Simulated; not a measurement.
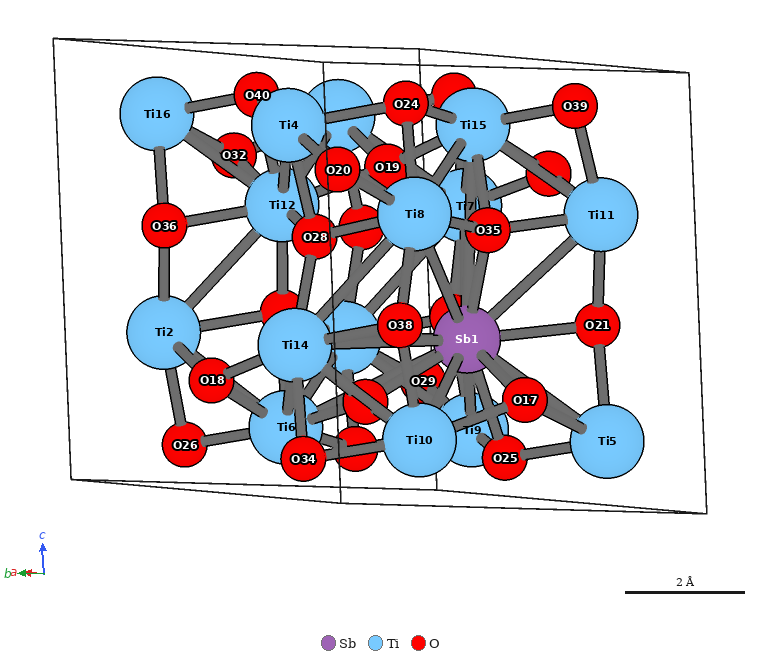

Figure 1. The input geometry (ball-and-stick view of the cell of the calculation, seen at an oblique angle; atoms are numbered from 1 in the order of the input). An atom can appear more than once, as a periodic image.

## Single-point calculation, with input and output: Ti15SbO24 (part 1 of 3)

System: Ti15SbO24 (defect cell, 40 atoms in the cell).
Method: DFT PBE, scalar-relativistic, plane waves, PAW, spin-polarised.

The structure derives from a Materials Project entry. Figures and captions count atoms from 1; the log counts them from 0 in places.

## The input
```yaml
crystal:
  lattice:
    - [-5.106831, -2.94843, 4.592336]
    - [5.106831, -2.94843, 4.592336]
    - [0.0, 5.89686, 4.592336]
  atoms:
    - { symbol: Sb, position: [0.3670946722, 0.3669897464, 0.3669160578], spin: 0.2 }
    - { symbol: Ti, position: [0.8477068748, 0.8422681706, 0.3452800623] }
    - { symbol: Ti, position: [0.8421846634, 0.3455006821, 0.8475902263] }
    - { symbol: Ti, position: [0.3454311668, 0.8476867554, 0.8421083323] }
    - { symbol: Ti, position: [0.1524682173, 0.1524801163, 0.1523530104] }
    - { symbol: Ti, position: [0.6602776729, 0.6565624201, 0.1448318029] }
    - { symbol: Ti, position: [0.6565730359, 0.1449443609, 0.6601805599] }
    - { symbol: Ti, position: [0.1449627691, 0.660317715, 0.6563898745] }
    - { symbol: Ti, position: [0.6670821453, 0.1434817516, 0.1507413776] }
    - { symbol: Ti, position: [0.1509012223, 0.6670789495, 0.1433800403] }
    - { symbol: Ti, position: [0.1435213667, 0.1509453013, 0.6669643322] }
    - { symbol: Ti, position: [0.6499547996, 0.6499694173, 0.6498230421] }
    - { symbol: Ti, position: [0.8553036646, 0.3434916548, 0.3439304111] }
    - { symbol: Ti, position: [0.3440752848, 0.8552827827, 0.3433349146] }
    - { symbol: Ti, position: [0.3434508817, 0.34407468, 0.8551714125] }
    - { symbol: Ti, position: [0.8413573634, 0.8413778673, 0.84121766] }
    - { symbol: O, position: [0.0993637555, 0.4120290942, 0.2432019207], spin: 0.2 }
    - { symbol: O, position: [0.5949744447, 0.9027937936, 0.2487143466] }
    - { symbol: O, position: [0.5888606282, 0.4025513268, 0.7461062576] }
    - { symbol: O, position: [0.0901835047, 0.9060654098, 0.7541242192] }
    - { symbol: O, position: [0.243343612, 0.0993729743, 0.4119204705], spin: 0.2 }
    - { symbol: O, position: [0.7462919794, 0.5888942215, 0.4023967551] }
    - { symbol: O, position: [0.7542853786, 0.0902207304, 0.9058808313] }
    - { symbol: O, position: [0.248819382, 0.5949977776, 0.9026759367] }
    - { symbol: O, position: [0.411997918, 0.2433080939, 0.099239134], spin: 0.2 }
    - { symbol: O, position: [0.9060438722, 0.7542223818, 0.0900467327] }
    - { symbol: O, position: [0.9028068659, 0.2489355157, 0.5948648942] }
    - { symbol: O, position: [0.4025199257, 0.7462463613, 0.5887563157] }
    - { symbol: O, position: [0.9141603085, 0.0896052642, 0.2496812593] }
    - { symbol: O, position: [0.4078866385, 0.621673504, 0.2171627541], spin: 0.2 }
    - { symbol: O, position: [0.4046276946, 0.0973593496, 0.7471150922] }
    - { symbol: O, position: [0.9002172785, 0.591834008, 0.7500010432] }
    - { symbol: O, position: [0.7471202401, 0.4046111414, 0.0972570342] }
    - { symbol: O, position: [0.2497845796, 0.9141603545, 0.0894624909] }
    - { symbol: O, position: [0.217301835, 0.4078936551, 0.6215756771], spin: 0.2 }
    - { symbol: O, position: [0.7501578156, 0.9002163846, 0.5916608601] }
    - { symbol: O, position: [0.6217138792, 0.2172690723, 0.4077595471], spin: 0.2 }
    - { symbol: O, position: [0.0973573098, 0.7472469248, 0.4044523075] }
    - { symbol: O, position: [0.0895592709, 0.2497990852, 0.9140378104] }
    - { symbol: O, position: [0.5918085784, 0.7501395854, 0.9000735272] }
magnetization:
  spin_polarized: true
basis:
  ecutwfc: 420
  fft_grid_basis: typed
kpoints:
  mp_grid: { grid: [3, 3, 3] }
hamiltonian:
  xc: pbe
  pseudopotentials: { kind: paw }
scf:
  occupations: { method: gaussian, width: 0.05 }
output:
  forces: true
  stress: false
  eigenvalues: true
  bader: true
  write_density: true
  volumetric_format: npy
  populations: true
```

Run on 4 threads of Arm Neoverse V1, 24 GiB of memory available, shared host.

Launch command:
```bash
dft run input.yaml --threads 4 --pin off --max-ram 10240MiB --backend cpu --events-out ev --progress --plain --runs-dir out
```

## Output
```
Engine: dft, aarch64-unknown-linux-gnu
Pseudopotentials: kind: paw
Pseudopotential: Sb, paw, valence charge 15, recommended cutoff 420 eV (normal), Sb.paw
Pseudopotential: Ti, paw, valence charge 12, recommended cutoff 420 eV (normal), Ti.paw
Pseudopotential: O, paw, valence charge 6, recommended cutoff 420 eV (normal), O.paw
Functional definition: PBE
  parameter kappa = 0.804
  parameter beta = 0.06672455060314922
  exchange = pbe_x(kappa = kappa, mu = beta*pi^2/3)
  correlation = pbe_c(beta = beta)
Crystal: 40 atoms, lattice volume = 414.885 Å³
Basis set: ecut = 420 eV, 8121 PW (Γ), exchange–correlation on 100×100×100 points (8 copies of the dense FFT grid, shifted against one another)
Bands: 211, of which v1, the nominal top of the filled ones, is band 170 counted from 1 (169 counted from 0)
Symmetry: 1 space group operations
Space group: P1 (ITA 1), of the structure as read, at distance tolerance 7.5e-5 Å
Magnetic group: BNS 1.1 (UNI 1), of the structure as read, at distance tolerance 7.5e-5 Å
k-points: 14 of 27 (time reversal used)
Non-local potential: Sb, projectors of the file, l = 0: 2, l = 1: 2, l = 2: 2, l = 3: 2
Non-local potential: Ti, projectors of the file, l = 0: 3, l = 1: 2, l = 2: 3, l = 3: 1
Non-local potential: O, projectors of the file, l = 0: 2, l = 1: 2, l = 2: 1
PAW form: soft (Blöchl's): semilocal exchange-correlation on the pseudo side does not see the compensation charge
PAW one-centre angular grid: Sb, 590 points (default); XC on 64 Gauss nodes
PAW one-centre angular grid: Ti, 590 points (default); XC on 64 Gauss nodes
PAW one-centre angular grid: O, 110 points (default); XC on 64 Gauss nodes
Initial density: superposition of atomic densities (chi_scale 0.1, normalization cell, long waves kept (reshape's long-wave potential 0.10 eV rms))
Starting moments: Σ|m| = 1.4 μB on 7 of 40 sites
Initial wavefunctions: pseudopotential atomic-orbital guess
Functional: x = pbe(κ = 0.804, μ = 0.2195149727645171), c = pbe(β = 0.06672455060314922)
SCF iter   1: F=—  HF=-57647.990676 eV  |F-HF|=—  |Δ(HF+E_count)|=         —  Δρ=4.62e-2 (↑4.62e-2 ↓4.11e-2)  dr2=6.90e1  dr2_m=1.51e-1  M=0.055 μB ∫|m|=0.253 μB  β_m=0.30  ethr=3.10e-3  ⟨swp⟩=5.0  Hψ=21322  notcnv=0
Mixer restart at iter 1: flushing history
preconditioner: auto → Kerker (q_TF=auto, 2.638 Å⁻¹)  [metal: Δε(μ)=0.021 eV  Ē_g=9.277 eV  σ=0.050 eV  W_gap=0.23  n_scr=134 (ndim 8)  ℏωp=26.4 eV  f_vac=0.000  D(μ)=23.66/eV (n_scr^D=226)]
spin=Collinear: Kerker preconditioning applied to the charge; magnetization (m = ρ↑ − ρ↓) channel mixes plain (no charge-response kernel on spin).
SCF iter   2: F=—  HF=-57641.705518 eV  |F-HF|=—  |Δ(HF+E_count)|=    6.29e0  Δρ=2.68e-2 (↑2.68e-2 ↓2.54e-2)  dr2=2.18e1  dr2_m=8.81e-2  M=0.018 μB ∫|m|=0.183 μB  β_m=0.39  ethr=3.10e-3  ⟨swp⟩=2.0  Hψ=10308  notcnv=0  defer=808
SCF iter   3: F=—  HF=-57643.527154 eV  |F-HF|=—  |Δ(HF+E_count)|=    1.82e0  Δρ=2.42e-2 (↑2.31e-2 ↓2.42e-2)  dr2=2.31e1  dr2_m=3.16e-2  M=0.001 μB ∫|m|=0.135 μB  β_m=0.38  ethr=3.10e-3  ⟨swp⟩=2.0  Hψ=7422  notcnv=0  defer=844
SCF iter   4: F=—  HF=-57646.524593 eV  |F-HF|=—  |Δ(HF+E_count)|=    3.00e0  Δρ=1.26e-2 (↑1.15e-2 ↓1.26e-2)  dr2=3.84e0  dr2_m=7.37e-3  M=-0.003 μB ∫|m|=0.069 μB  β_m=0.48  ethr=3.10e-3  ⟨swp⟩=2.0  Hψ=6525  notcnv=0  defer=860
SCF iter   5: F=—  HF=-57647.758985 eV  |F-HF|=—  |Δ(HF+E_count)|=    1.23e0  Δρ=1.02e-2 (↑1.02e-2 ↓1.01e-2)  dr2=2.99e0  dr2_m=1.22e-4  M=-0.006 μB ∫|m|=0.025 μB  β_m=0.42  ethr=1.13e-3  ⟨swp⟩=2.3  Hψ=9076  notcnv=0  defer=845
SCF iter   6: F=—  HF=-57647.355978 eV  |F-HF|=—  |Δ(HF+E_count)|=   4.03e-1  Δρ=4.29e-3 (↑4.22e-3 ↓4.29e-3)  dr2=3.29e-1  dr2_m=3.87e-4  M=-0.005 μB ∫|m|=0.013 μB  β_m=0.60  ethr=8.82e-4  ⟨swp⟩=2.0  Hψ=6376  notcnv=0  defer=845
SCF iter   7: F=—  HF=-57647.552134 eV  |F-HF|=—  |Δ(HF+E_count)|=   1.96e-1  Δρ=3.89e-3 (↑3.87e-3 ↓3.89e-3)  dr2=4.62e-1  dr2_m=1.52e-4  M=-0.004 μB ∫|m|=0.009 μB  β_m=0.52  ethr=9.71e-5  ⟨swp⟩=2.0  Hψ=8449  notcnv=0  defer=845
SCF iter   8: F=—  HF=-57647.561642 eV  |F-HF|=—  |Δ(HF+E_count)|=   9.51e-3  Δρ=1.90e-3 (↑1.85e-3 ↓1.90e-3)  dr2=1.01e-1  dr2_m=1.19e-4  M=-0.002 μB ∫|m|=0.008 μB  β_m=0.50  ethr=9.71e-5  ⟨swp⟩=2.1  Hψ=6606  notcnv=0  defer=833
SCF iter   9: F=—  HF=-57647.586510 eV  |F-HF|=—  |Δ(HF+E_count)|=   2.49e-2  Δρ=8.72e-4 (↑8.68e-4 ↓8.72e-4)  dr2=2.19e-2  dr2_m=3.26e-5  M=-0.001 μB ∫|m|=0.006 μB  β_m=0.74  ethr=2.98e-5  ⟨swp⟩=2.0  Hψ=6095  notcnv=0  defer=833
SCF iter  10: F=—  HF=-57647.593469 eV  |F-HF|=—  |Δ(HF+E_count)|=   6.96e-3  Δρ=9.13e-4 (↑9.08e-4 ↓9.13e-4)  dr2=2.72e-2  dr2_m=2.53e-6  M=-0.000 μB ∫|m|=0.003 μB  β_m=0.62  ethr=6.45e-6  ⟨swp⟩=2.6  Hψ=9618  notcnv=0  defer=833
SCF iter  11: F=—  HF=-57647.592049 eV  |F-HF|=—  |Δ(HF+E_count)|=   1.42e-3  Δρ=4.59e-4 (↑4.59e-4 ↓4.53e-4)  dr2=6.64e-3  dr2_m=3.09e-7  M=0.000 μB ∫|m|=0.002 μB  β_m=0.58  ethr=6.45e-6  ⟨swp⟩=2.0  Hψ=6548  notcnv=0  defer=833
SCF iter  12: F=—  HF=-57647.592257 eV  |F-HF|=—  |Δ(HF+E_count)|=   2.08e-4  Δρ=1.58e-4 (↑1.54e-4 ↓1.58e-4)  dr2=8.04e-4  dr2_m=2.08e-7  M=0.000 μB ∫|m|=0.001 μB  β_m=0.64  ethr=1.96e-6  ⟨swp⟩=1.1  Hψ=5914  notcnv=0  defer=833
SCF iter  13: F=—  HF=-57647.592569 eV  |F-HF|=—  |Δ(HF+E_count)|=   3.13e-4  Δρ=1.39e-4 (↑1.39e-4 ↓1.38e-4)  dr2=5.98e-4  dr2_m=9.18e-8  M=0.000 μB ∫|m|=0.001 μB  β_m=0.60  ethr=2.37e-7  ⟨swp⟩=2.4  Hψ=8091  notcnv=0  defer=833
SCF iter  14: F=—  HF=-57647.592615 eV  |F-HF|=—  |Δ(HF+E_count)|=   4.55e-5  Δρ=1.05e-4 (↑1.05e-4 ↓1.04e-4)  dr2=2.95e-4  dr2_m=4.74e-9  M=0.000 μB ∫|m|=0.001 μB  β_m=0.50  ethr=1.76e-7  ⟨swp⟩=2.0  Hψ=6043  notcnv=0  defer=833
SCF iter  15: F=—  HF=-57647.592605 eV  |F-HF|=—  |Δ(HF+E_count)|=   1.01e-5  Δρ=5.96e-5 (↑5.93e-5 ↓5.96e-5)  dr2=1.41e-4  dr2_m=3.84e-9  M=0.000 μB ∫|m|=0.001 μB  β_m=0.45  ethr=8.70e-8  ⟨swp⟩=2.0  Hψ=6049  notcnv=0  defer=833
SCF iter  16: F=—  HF=-57647.592601 eV  |F-HF|=—  |Δ(HF+E_count)|=   3.33e-6  Δρ=3.09e-5 (↑3.07e-5 ↓3.09e-5)  dr2=4.35e-5  dr2_m=2.00e-9  M=0.000 μB ∫|m|=0.001 μB  β_m=0.47  ethr=4.17e-8  ⟨swp⟩=1.1  Hψ=5910  notcnv=0  defer=833
SCF iter  17: F=—  HF=-57647.592587 eV  |F-HF|=—  |Δ(HF+E_count)|=   1.40e-5  Δρ=2.79e-5 (↑2.79e-5 ↓2.78e-5)  dr2=2.39e-5  dr2_m=6.27e-10  M=0.000 μB ∫|m|=0.001 μB  β_m=0.40  ethr=1.28e-8  ⟨swp⟩=2.0  Hψ=6104  notcnv=0  defer=833
SCF iter  18: F=—  HF=-57647.592587 eV  |F-HF|=—  |Δ(HF+E_count)|=   5.65e-7  Δρ=1.13e-5 (↑1.11e-5 ↓1.13e-5)  dr2=4.12e-6  dr2_m=7.28e-10  M=0.000 μB ∫|m|=0.001 μB  β_m=0.51  ethr=7.04e-9  ⟨swp⟩=1.5  Hψ=5930  notcnv=0  defer=833
SCF iter  19: F=—  HF=-57647.592588 eV  |F-HF|=—  |Δ(HF+E_count)|=   1.42e-6  Δρ=1.07e-5 (↑1.07e-5 ↓1.06e-5)  dr2=4.30e-6  dr2_m=1.02e-10  M=0.000 μB ∫|m|=0.001 μB  β_m=0.51  ethr=1.22e-9  ⟨swp⟩=3.0  Hψ=10410  notcnv=0  defer=833
SCF iter  20: F=—  HF=-57647.592588 eV  |F-HF|=—  |Δ(HF+E_count)|=   1.27e-7  Δρ=7.40e-6 (↑7.40e-6 ↓7.37e-6)  dr2=1.76e-6  dr2_m=8.99e-11  M=0.000 μB ∫|m|=0.001 μB  β_m=0.52  ethr=1.22e-9  ⟨swp⟩=2.0  Hψ=6018  notcnv=0  defer=833
SCF iter  21: F=—  HF=-57647.592588 eV  |F-HF|=—  |Δ(HF+E_count)|=   1.80e-7  Δρ=5.22e-6 (↑5.22e-6 ↓5.18e-6)  dr2=7.86e-7  dr2_m=7.73e-11  M=0.000 μB ∫|m|=0.001 μB  β_m=0.50  ethr=5.20e-10  ⟨swp⟩=2.0  Hψ=6192  notcnv=0  defer=833
SCF iter  22: F=—  HF=-57647.592588 eV  |F-HF|=—  |Δ(HF+E_count)|=   1.76e-8  Δρ=2.63e-6 (↑2.62e-6 ↓2.63e-6)  dr2=1.85e-7  dr2_m=4.90e-11  M=0.000 μB ∫|m|=0.001 μB  β_m=0.63  ethr=2.32e-10  ⟨swp⟩=1.8  Hψ=5996  notcnv=0  defer=833
SCF iter  23: F=—  HF=-57647.592588 eV  |F-HF|=—  |Δ(HF+E_count)|=   1.63e-7  Δρ=1.70e-6 (↑1.70e-6 ↓1.69e-6)  dr2=9.75e-8  dr2_m=3.54e-12  M=0.000 μB ∫|m|=0.001 μB  β_m=0.54  ethr=5.45e-11  ⟨swp⟩=2.0  Hψ=8132  notcnv=0  defer=833
SCF iter  24: F=-57647.592588 eV  HF=-57647.592588 eV  |F-HF|=1.68e-8  |Δ(HF+E_count)|=   6.40e-9  Δρ=9.12e-7 (↑8.94e-7 ↓9.12e-7)  dr2=2.36e-8  dr2_m=3.90e-12  M=0.000 μB ∫|m|=0.001 μB  ethr=2.88e-11  ⟨swp⟩=11.1  Hψ=24184  notcnv=0
SCF 1 converged in 24 iterations: F = -57647.592588 eV  dr2 = 2.36e-8
  greatest PAW one-centre occupation: 0.999 electrons in one spin orbital (limit 2), on the Ti atom at site 4 (counted from 0), in its partial waves of l = 0
```

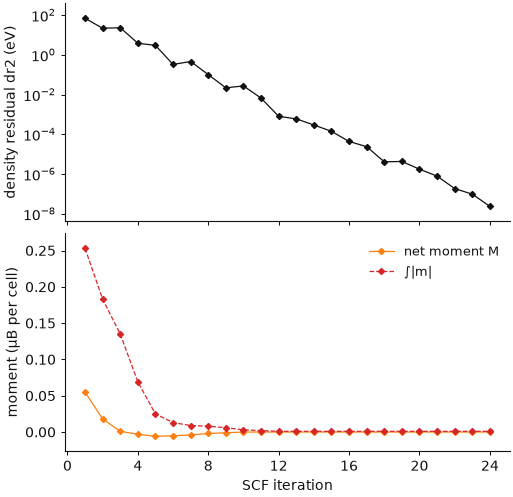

Figure 2. Convergence of the self-consistent field: density residual dr2 and magnetic moment against the SCF iteration. The residual falls almost steadily, with no more than small rises. The net moment stays at 0.0 μB per cell, and ∫|m| falls to zero.

```
WARN: the starting moments were not kept: the SCF closed with an absolute magnetisation of 1.0e-3 μB, where they sum to 1.4 μB in size (7 sites). That is at most 0.1 of that sum. Measured as dr2_m measures the in/out step, that magnetisation stands 6.3e-8 eV from none, at or under the dr2_threshold of 1.0e-7 eV: it is no larger than a step whose dr2_m would equal this threshold. The system may hold no moment; this SCF shows only that its start led to no more than that. To try another start: raise the starting moments (crystal.atoms[].spin, magnetization.per_species, magnetization.initial_magnetization, or on a non-collinear deck that types none of these the spinor_matrix: blocks that start its atoms; where the total moment is fixed, keep their sum and leave initial_magnetization as it is; typed ones take the place of any that the run laid by itself, positive ones on a crystal's lanthanoids without a Hubbard term where scf.initial_density.shell_occupations: [] is typed) or, if the notice of its spin-set hold's release reads "site moments contracting" or "site moments show no strong build", lengthen the hold (scf.mixing.spin_hold: { on: { confirm: 4 } }). Each may lead to a state that holds a moment. A second SCF, from the converged charge density, with the starting moments and any scf.initial_density.shell_occupations laid on it anew, would have followed, and was not run: the deck does not ask for one (magnetization.retry_lost_moments is false, the default). To let it run, set magnetization.retry_lost_moments: true and run the deck again, where that key's refused combinations let it; where memory then withholds it, that run's warning says so.
SCF converged after 24 iterations
Magnetization: 0.0001 μB (169.5001 up, 169.4999 down)
Absolute magnetization: 0.0010 μB (∫|ρ↑−ρ↓|, with the PAW one-centre terms)
Spin contamination: 0.0000 ħ² per cell (⟨S²⟩ above its minimum at these occupations)
Per-site moments (μB) at R_I (Å): [(6.261157788461551e-7, 0.8958408357059882), (-5.6558629955019494e-5, 0.8245963712775125), (-5.6287061315774e-5, 0.8245648115534246), (-5.594497875031875e-5, 0.8245984908486533), (0.00013161257346326, 0.8058386403463335), (-4.178105426267122e-7, 0.8072879338540895), (-4.307736834253057e-7, 0.8073558142210561), (-5.2051749611839e-7, 0.807349071909302), (-3.429624329639416e-5, 0.8079787294768122), (-3.3504204184676914e-5, 0.8079764391685392), (-3.37033360500211e-5, 0.808057203852714), (-1.1776481526822238e-6, 0.8289089390621281), (6.902665547004738e-5, 0.8273027207345324), (6.741662598868777e-5, 0.8272627305663482), (6.768511881774523e-5, 0.8273360043672305), (1.220729985884857e-5, 0.8284134221984821), (-1.4805755966677564e-6, 0.8298689791523705), (-1.6205529642823047e-6, 0.8213196827066054), (1.0472825737260094e-9, 0.8289089390621281), (3.5972225916745273e-7, 0.808057203852714), (-1.4586203463040175e-6, 0.8299983645892177), (-1.8285507508374988e-8, 0.8289634410443187), (3.827798999262783e-7, 0.8079787294768122), (-1.6365548889334642e-6, 0.8212903213237428), (-1.4529414120413663e-6, 0.8299336182127386), (3.65633720012546e-7, 0.8079764391685392), (-1.6537529915333404e-6, 0.8214007495757375), (-3.335878844791267e-9, 0.8289283178278428), (-1.0385424371887787e-7, 0.8058386403463335), (9.23059967167257e-8, 0.8072879338540895), (-1.3018141036378044e-6, 0.8240270759402337), (5.656366571855991e-7, 0.8245648115534246), (-1.3182988485560841e-6, 0.8239661588984303), (-1.1240043339816218e-7, 0.8058741807077754), (9.548912207358212e-8, 0.807349071909302), (5.695225944366579e-7, 0.8245963712775125), (8.905538269368014e-8, 0.8073558142210561), (-1.2996601471458182e-6, 0.8240143933045461), (-1.0929860982465269e-7, 0.8058795200031917), (5.611488087202745e-7, 0.8245984908486533)]
Free energy (F): -57647.592588 eV
Harris-Foulkes:  -57647.592588 eV  (|F-HF|=1.68e-8)
Internal energy: -57647.579262 eV  (E = F + TS)
E sigma→0 (E₀):  -57647.585925 eV
Entropy (-TS):   -0.013326 eV (-0.333 meV/atom)
Fermi energy:    13.931603 eV
--- Per-component energies (eV) ---
  E_band       = -2341.829622
  E_kinetic    = 8557.487426
  E_local      = -21025.628830  (includes V_loc(G=0)·N_el)
  E_nonlocal   = 1611.921066
  E_hartree    = 8316.093056
  E_xc         = -3397.710766
  E_vxc        = -4221.643658  (∫ρ·V_xc dr)
  E_paw        = -24074.940549  (= ΣΔE_a)
  E_vpaw       = -3896.214508  (= ΣTr[D̂ρ^β])
  E_aug_tail   = 0.060939  (compensation charges beyond the density's cutoff)
  E_ewald      = -27634.861604
  E_smearing   = -0.013326  (= −TS)
  E_closure    = 0.000000  (closes the sum)
  Σ components = -57647.592588   (vs F -57647.592588, Δ=0.00e0)
```

The run behind this (40 atoms in its input) took 7.9 min on 4 threads of Arm Neoverse V1. The machine was shared with other jobs. The program was a development build.
